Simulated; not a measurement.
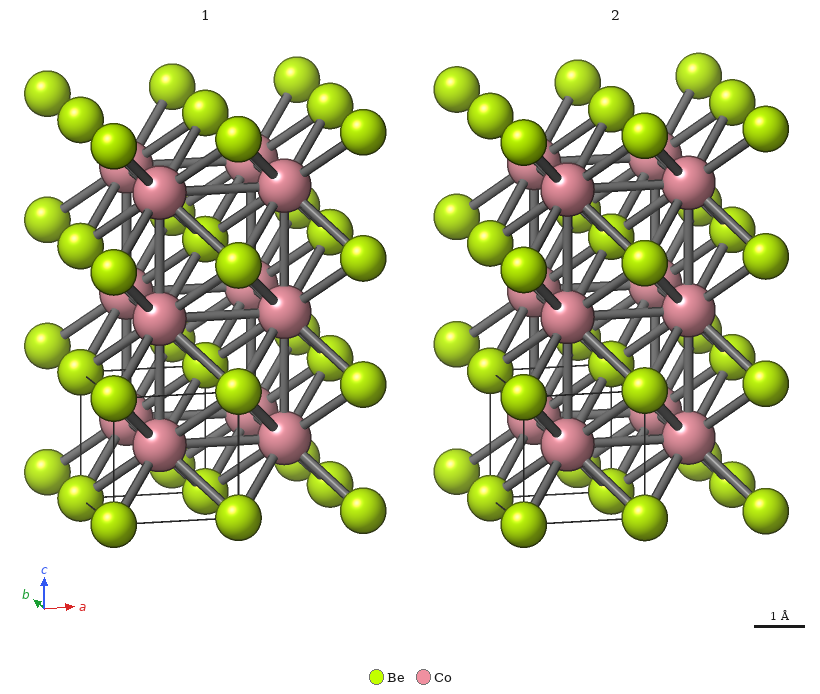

Two geometries of a crystal of BeCo (set up in Pm-3m): one is the relaxed structure, the other was perturbed away from it. Style: ball-and-stick. Shown: the cell of the calculation, repeated 2 × 2 × 3 with one cell outlined, slightly off an axis.

Computed with an electronic-structure code, DFT PBE, scalar-relativistic, plane waves, PAW. Settings: plane-wave cutoff 420 eV; k-point mesh 16 × 16 × 16; occupations gaussian; smearing width 0.1 eV; collinear spin.

Question: Which one is perturbed?

Answer: Structure 2 is the perturbed one. Uniaxial strain along a, −3.0 %, is applied. The b and c axes and the atoms are relaxed. The energy rises by 6.1 meV per atom. The pressure goes from 0.0 to 2.6 GPa. The principal stresses (compression positive) are 7.6 GPa along a and none across it. The absolute magnetisation per cell goes from 0.47 to 0.46 μB (net moment 0.40 and 0.40 μB). The drawn cell changes as follows: a 2.593 → 2.515 Å (−3.0 %), b = c 2.593 → 2.618 Å (+1.0 %); the volume changes by −1.1 %. No atom moves by more than 0.005 Å relative to the cell. Near-neighbour distances before and after: Co–Co 2.593 → 2.515 to 2.618 Å, Be–Co 2.245 → 2.238 Å. The space group (tolerance 0.01 Å) goes from Pm-3m (No. 221) to P4/mmm (No. 123).

Wall-clock times with 2 atoms in the input, where recorded: PBE single point, 10 s; PBE cell relaxation, 79 s. They ran on one thread (processor not recorded). Each time covers all that its run computed. The program was a development build.
